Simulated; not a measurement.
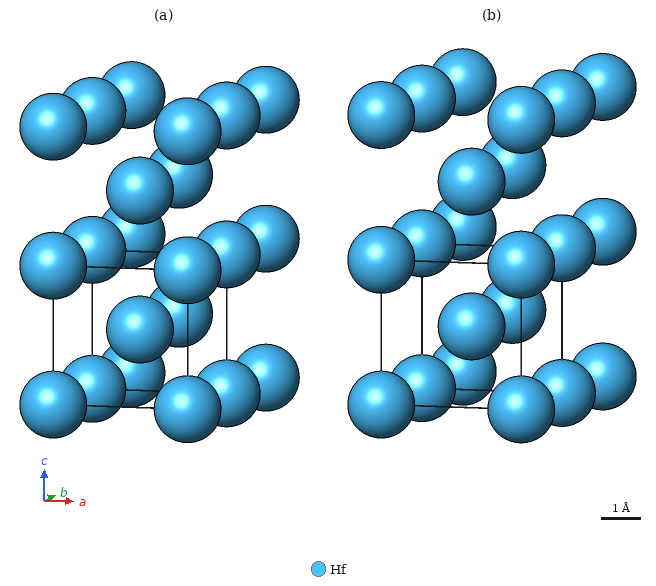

Left: a symmetric starting cell of Hf. Right: the same structure after one change, at the same scale. Style: spheres-only. Shown: the conventional cell (2 times the calculation's cell), repeated 1 × 2 × 2 with one cell outlined, slightly off an axis. Lengths and directions refer to the drawn axes.

Method: DFT LDA, scalar-relativistic, plane waves, PAW. Set-up: plane-wave cutoff 420 eV; k-point mesh 16 × 16 × 16; occupations gaussian; smearing width 0.1 eV; no spin polarisation.

### What was changed?

All lengths are scaled by +4.2 % (volume +13.1 %), the atoms keeping their fractional coordinates. No relaxation follows. The starting cell wasn't computed here and needn't be at equilibrium, so the pressure needn't be due to the change alone.

### What does the change do?

The pressure is −19.2 GPa (not all of it need come from the change, since the unchanged cell can be under pressure at this level too). All forces vanish by symmetry. Some distances before and after: Hf–Hf 3.610 → 3.761 Å, Hf–Hf 3.126 → 3.257 Å. The space group stays Im-3m (No. 229).

The LDA single point behind this needed 6.3 s (wall time) on one thread (processor not recorded). Launch command: `dft run input.yaml --threads 1 --pin off --max-ram 1331MiB --backend cpu --events-out ev --progress --plain --runs-dir out`. The program was a development build.
